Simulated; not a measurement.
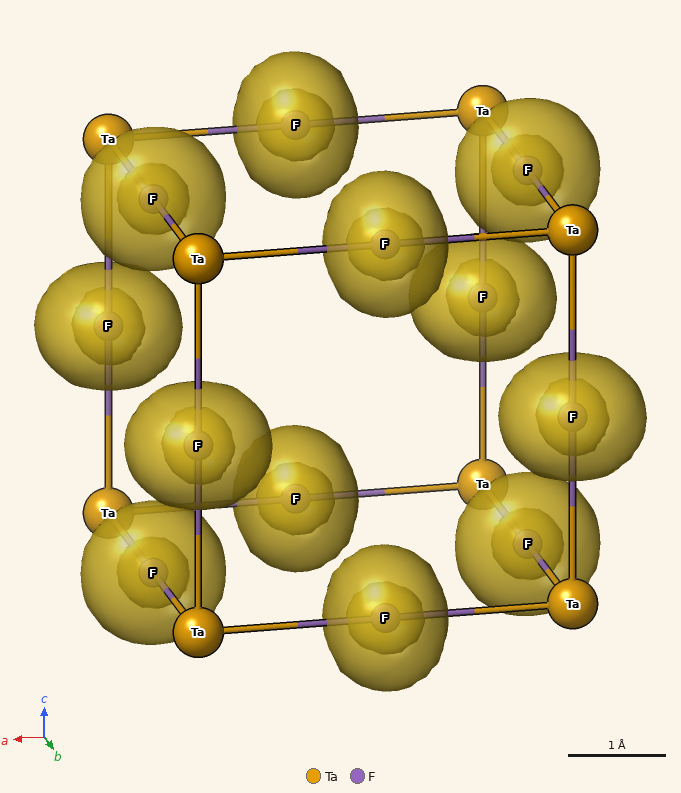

*TaF3. Isosurface of the ELF at 0.75 (yellow), seen at an oblique angle. Core shells and regions of very low density are left out. Sticks mark near contacts.*

Space group P4/mmm; changed on purpose from its base cell (biaxial strain in the a-b plane, c and atoms relaxed: -2.0 %); computed pressure about 5 GPa in this cell.

These are results of an electronic-structure code, DFT PBEsol, scalar-relativistic, plane waves, PAW, not measurements.

Core electrons are frozen (PAW), and the valence fields are smoothed inside the atomic spheres.

Input file:

```
crystal:
  lattice:
    - [3.9940035629, 0.0, 0.0]
    - [0.0, 3.9940035629, 0.0]
    - [0.0, 0.0, 4.1244200057]
  atoms:
    - { symbol: Ta, position: [0.0, 0.0, 0.0] }
    - { symbol: F, position: [0.5, 0.0, 0.0] }
    - { symbol: F, position: [0.0, 0.5, 0.0] }
    - { symbol: F, position: [0.0, 0.0, 0.5] }
basis:
  ecutwfc: 420
kpoints:
  mp_grid: { grid: [14, 14, 14] }
hamiltonian:
  xc: pbesol
scf:
  occupations: { method: gaussian, width: 0.1 }
output:
  forces: true
  stress: true
  eigenvalues: true
  write_density: true
  write_potential: true
  elf: true
  volumetric_format: npy
relax:
  adjacent_minimum: "off"
  f_tol: 0.008
  max_steps: 40
  cell: { stress_tol: 0.015, fix: [a, b, gamma] }
```

Run with:

```sh
dft run input.yaml --threads 1 --pin off --max-ram 2560MiB --backend cpu --events-out ev --progress --plain --runs-dir out
```

Below, planes, directions and counts refer to the conventional cell (a = 3.99 Å, b = 3.99 Å, c = 4.09 Å, α = 90.00°, β = 90.00°, γ = 90.00°).

The fields are those of the run's last geometry, not of the input's.

> What do the ELF domains correspond to?

The ELF exceeds this value in three regions wrapped around F (the valence shell of each), counted in one cell of 4 atoms. Any copies at cell faces, edges or corners count once.

Values along some short contacts:
Ta–F (2.00 Å): the ELF peaks at about 0.80 in the valence shell of F, 0.5 Å from its nucleus, and drops to about 0.10 between the two atoms (no shared electron pair shows on this line). Ta–F (2.05 Å): the ELF peaks at about 0.80 in the valence shell of F, 0.6 Å from its nucleus, and drops to about 0.10 between the two atoms: no localised pair shows between them.

Timing: the PBEsol cell relaxation behind this (4 atoms in its input) took 99 s (wall time) on one thread of Intel Xeon Platinum 8488C (Sapphire Rapids), with a peak memory of 0.73 GiB. The host was shared, and the program was a development build.
